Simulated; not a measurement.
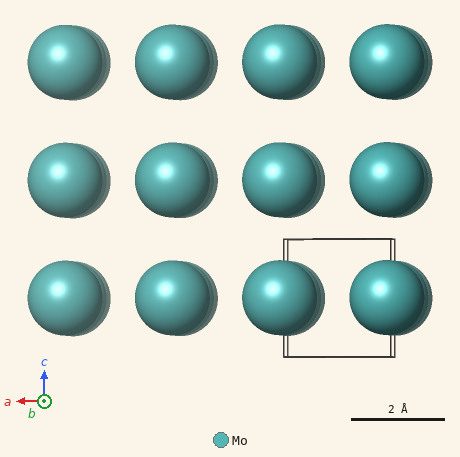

Reference structure: a symmetric starting cell of Mo. Style: spheres-only. Shown: the cell of the calculation, repeated 3 × 2 × 3 with one cell outlined, from a free direction.

Level of theory: DFT PBE, scalar-relativistic, plane waves, PAW. Set-up: plane-wave cutoff 420 eV; k-point mesh 18 × 18 × 16; occupations gaussian; smearing width 0.1 eV; no spin polarisation.

The variant: The cell is strained by −0.9 % along c and −2.4 % across it (volume −5.6 %), the atoms keeping their fractional coordinates. No relaxation follows. The starting cell wasn't computed here and needn't be at equilibrium, so the pressure needn't be due to the change alone.

Input
```yaml
crystal:
  lattice:
    - [2.6695572415, 0.0, 0.0]
    - [-1.3347786208, 2.311904388, 0.0]
    - [0.0, 0.0, 2.5319030038]
  atoms:
    - { symbol: Mo, position: [0.0, 0.0, 0.5] }
basis:
  ecutwfc: 420
kpoints:
  mp_grid: { grid: [18, 18, 16] }
hamiltonian:
  xc: pbe
scf:
  occupations: { method: gaussian, width: 0.1 }
output:
  forces: true
  stress: true
  eigenvalues: true
```

Run as
```bash
dft run input.yaml --threads 1 --pin off --max-ram 1331MiB --backend cpu --events-out ev --progress --plain --runs-dir out
```

### What is the effect?

Near-neighbour distances before and after: Mo–Mo 2.736 → 2.670 Å, Mo–Mo 2.555 → 2.532 Å. The space group stays P6/mmm (No. 191). The pressure is 17.9 GPa (not all of it need come from the change, since the unchanged cell can be under pressure at this level too). The principal stresses (compression positive) are 8.2 GPa along c and 22.7 GPa across it. All forces vanish by symmetry.

The changed structure in the same view:

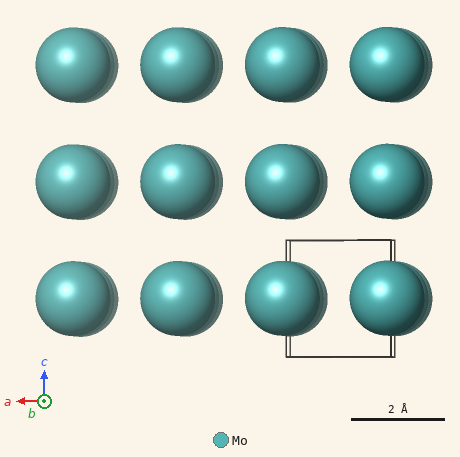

The PBE single point behind this took 6.8 s of wall time on one thread (processor not recorded). The program was a development build.
